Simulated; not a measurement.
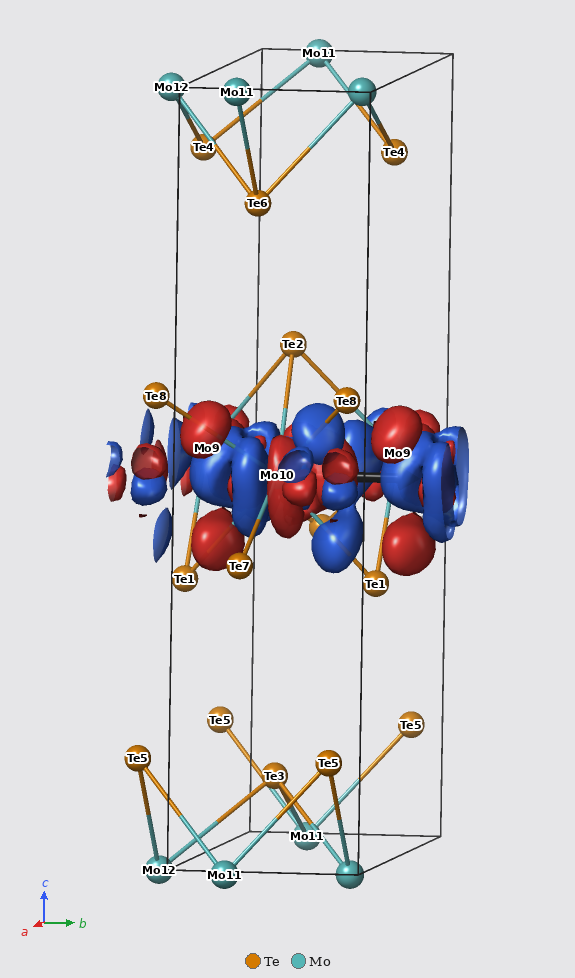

Te₂Mo. Mo10 was moved by 0.10 Å along [0 1 0] in the axes of the cell drawn (arrow, not to scale). Change of the density less the rigid motion of the neutral atom's own density: blue surfaces at +0.008 and red ones at −0.008 e/Å³, in the cell of the calculation (origin moved) seen slightly off an axis.

Space group P2_1/m; the calculation finds a residual pressure of about 3 GPa at this fixed cell.

These are results of DFT PBE, scalar-relativistic, plane waves, PAW, not measurements.

In a PAW calculation such maps are meaningful between the atoms, not at the nuclei.

Input

```
crystal:
  lattice:
    - [6.33, 0.0, 0.0]
    - [0.0, 3.469, 0.0]
    - [-0.9467947088, 0.0, 13.8276237937]
  atoms:
    - { symbol: Te, position: [0.5568, 0.75, 0.3516] }
    - { symbol: Te, position: [0.4432, 0.25, 0.6484] }
    - { symbol: Te, position: [0.5888, 0.25, 0.1045] }
    - { symbol: Te, position: [0.4112, 0.75, 0.8955] }
    - { symbol: Te, position: [0.097, 0.75, 0.1486] }
    - { symbol: Te, position: [0.903, 0.25, 0.8514] }
    - { symbol: Te, position: [0.0563, 0.25, 0.3955] }
    - { symbol: Te, position: [0.9437, 0.75, 0.6045] }
    - { symbol: Mo, position: [0.3181, 0.75, 0.5066] }
    - { symbol: Mo, position: [0.6819, 0.2788267512, 0.4934] }
    - { symbol: Mo, position: [0.1833, 0.25, 0.0074] }
    - { symbol: Mo, position: [0.8167, 0.75, 0.9926] }
basis:
  ecutwfc: 500
  fft_grid_basis: typed
kpoints:
  mp_grid: { grid: [4, 8, 2] }
hamiltonian:
  xc: pbe
scf:
  occupations: { method: gaussian, width: 0.05 }
output:
  forces: true
  stress: true
  eigenvalues: true
  bader: true
  write_density: true
  volumetric_format: npy
```

Launched as:

```sh
dft run input.yaml --threads 2 --pin off --max-ram 4096MiB --backend cpu --events-out ev --progress --plain --runs-dir out
```

The picture shows the cell of the calculation (origin moved) (a = 6.33 Å, b = 3.47 Å, c = 13.86 Å, α = 90.00°, β = 93.92°, γ = 90.00°).

### Describe the electronic response.

About 0.16 e is rearranged in the cell. Outside the cores the largest gain lies at the edge of the masked core of Mo, and the largest loss lies there too, on other sides.

### What restoring force does the calculation give for this move?

The force on it changes by 1.02 eV/Å along the move, against it: a stiffness of about 10 eV/Å² for this sublattice shift.

Time and hardware: of two timed runs behind this (inputs of 12 atoms), the shorter took 53 s of wall time and the longer 65 s, on 2 threads of Intel Xeon 6975P-C (Granite Rapids). The hosts were shared, and the program was a development build.
